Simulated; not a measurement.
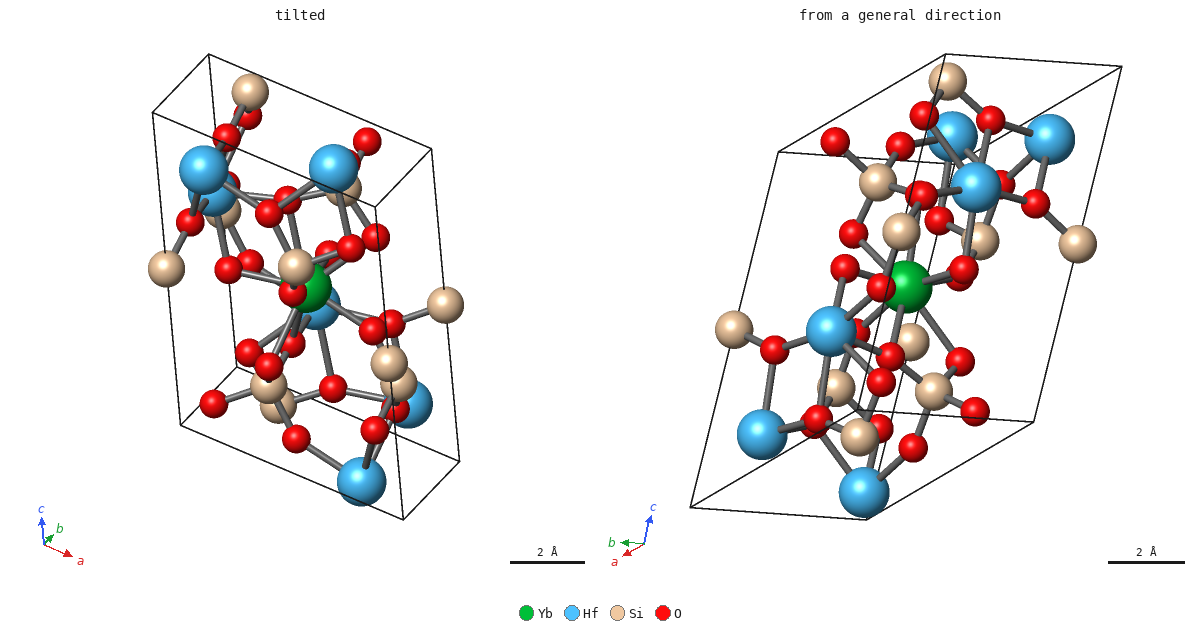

The figure gives a ball-and-stick picture of the atoms, viewed slightly off an axis and from a general direction. Thin lines show the supercell, with boundary atoms drawn in all their periodic places. The host is HfSiO4, in a cell of 36 sites, and the cell carries a charge of -2.

> Spot the defect.

Ytterbium on a hafnium site (a substitutional impurity). It is bonded to eight O at about 2.2 to 2.5 Å. Some metal-metal contacts may not be counted.

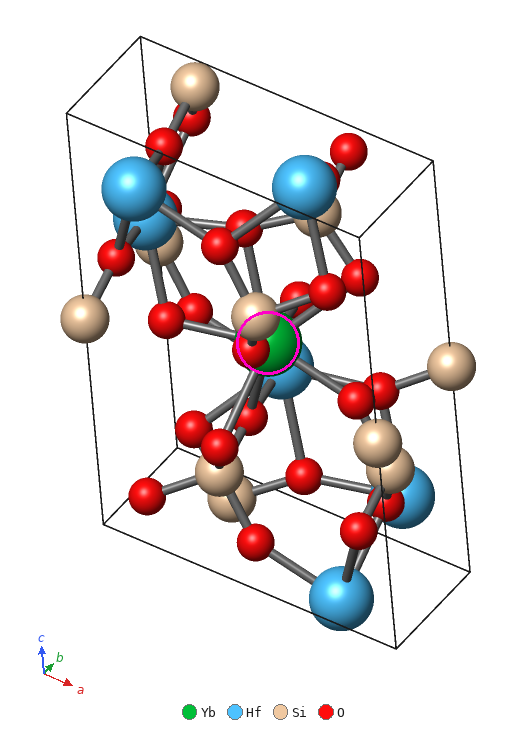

The same cell with a ring at the defect's site.

The atoms were relaxed in the host's cell with DFT PBE+U, scalar-relativistic, plane waves, PAW.

Time and hardware: the PBE+U relaxation behind this (36 atoms in its input) needed 67 s (wall time) on 8 threads of Arm Neoverse V2, with a peak memory of 2.9 GiB. The machine was shared with other jobs. The program was a development build.
